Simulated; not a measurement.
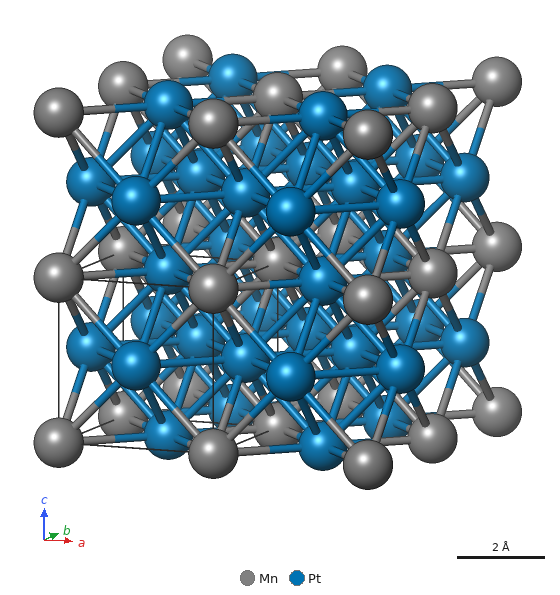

This is crystalline MnPt$_{3}$ (set up in Pm-3m). Style: ball-and-stick. Shown: the cell of the calculation, repeated 2 × 2 × 2 with one cell outlined, slightly off an axis.

Computed with DFT PBEsol, scalar-relativistic, plane waves, PAW. Set-up: plane-wave cutoff 420 eV; k-point mesh 12 × 12 × 12; occupations gaussian; smearing width 0.1 eV; collinear spin.

The variant: All lengths are scaled by +1.0 % (volume +3.0 %), the atoms keeping their fractional coordinates. No relaxation follows.

Input
```yaml
crystal:
  lattice:
    - [3.9114210196, 0.0, 0.0]
    - [0.0, 3.9114210196, 0.0]
    - [0.0, 0.0, 3.9114210196]
  atoms:
    - { symbol: Mn, position: [0.0, 0.0, 0.0], spin: 4.07 }
    - { symbol: Pt, position: [0.0, 0.5, 0.5], spin: 0.17 }
    - { symbol: Pt, position: [0.5, 0.0, 0.5], spin: 0.17 }
    - { symbol: Pt, position: [0.5, 0.5, 0.0], spin: 0.17 }
basis:
  ecutwfc: 420
kpoints:
  mp_grid: { grid: [12, 12, 12] }
hamiltonian:
  xc: pbesol
scf:
  occupations: { method: gaussian, width: 0.1 }
output:
  forces: true
  stress: true
  eigenvalues: true
  populations: true
  write_density: true
  write_potential: true
  elf: true
  volumetric_format: npy
magnetization:
  spin_polarized: true
```

Launched with:
```bash
dft run input.yaml --threads 1 --pin off --max-ram 2560MiB --backend cpu --events-out ev --progress --plain --runs-dir out
```

### What does the calculation give for the changed structure?

Among the bonded contacts that change: Mn–Pt 2.739 → 2.766 Å, Pt–Pt 2.739 → 2.766 Å. The space group stays Pm-3m (No. 221). It costs 9.7 meV per atom. The pressure goes from 0.0 to −6.9 GPa. All forces vanish by symmetry. The absolute magnetisation per cell goes from 4.38 to 4.41 μB (net moment 4.18 and 4.20 μB). Both are metals.

Time and hardware: of two timed runs behind this (inputs of 4 atoms), the shorter took 44 s of wall time and the longer 1.9 min, on one thread of Intel Xeon Platinum 8259CL (Skylake/Cascade Lake). For example: PBEsol single point, 44 s. The hosts were shared, and the program was a development build.
